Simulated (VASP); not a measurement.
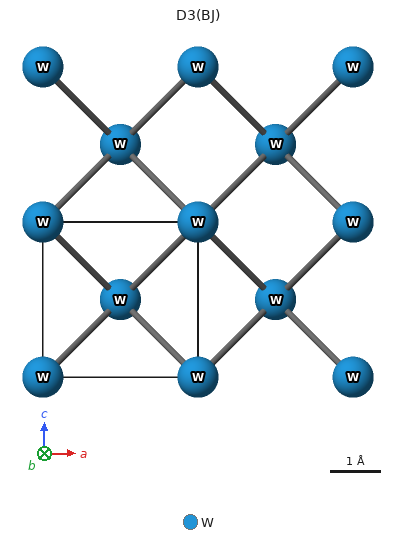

Crystalline W (set up in Im-3m), relaxed (cell and atoms) with several dispersion corrections. The picture shows the result with D3(BJ). Style: ball-and-stick. Shown: the conventional cell (2 times the calculation's cell), repeated 2 × 1 × 2 with one cell outlined, along the b axis. Lengths and directions refer to the drawn axes.

Computed with VASP 6.6.1: r2SCAN, VASP PAW PBE potentials, recommended. Set-up: plane-wave cutoff 600 eV; k-point mesh 12 × 12 × 12; occupations fermi-dirac; smearing width 0.05 eV; no spin polarisation.

| dispersion correction | volume (Å³/atom) | a (Å) |
| --- | --- | --- |
| D3(BJ) | 15.822 | 3.163 |
| rVV10 | ? | ? |
| none | 15.985 | 3.174 |
| D4 | 15.893 | 3.168 |

> Fill in the missing row.

With rVV10 the volume falls between D4 (15.893) and none (15.985). The calculation gives 15.906 Å³/atom (a = 3.169 Å). In order of volume: D3(BJ) < D4 < rVV10 < none; the spread is 1.0 %.

Time and hardware: 4 timed runs behind this needed 62 s to 1.8 min of wall time each, on one MPI rank of Intel Xeon 6975P-C (Granite Rapids). Of these: r2SCAN+D4 cell relaxation, 62 s; r2SCAN cell relaxation, 75 s. The times give a sense of scale, and aren't a controlled comparison. The hosts were shared, so the times are rough.
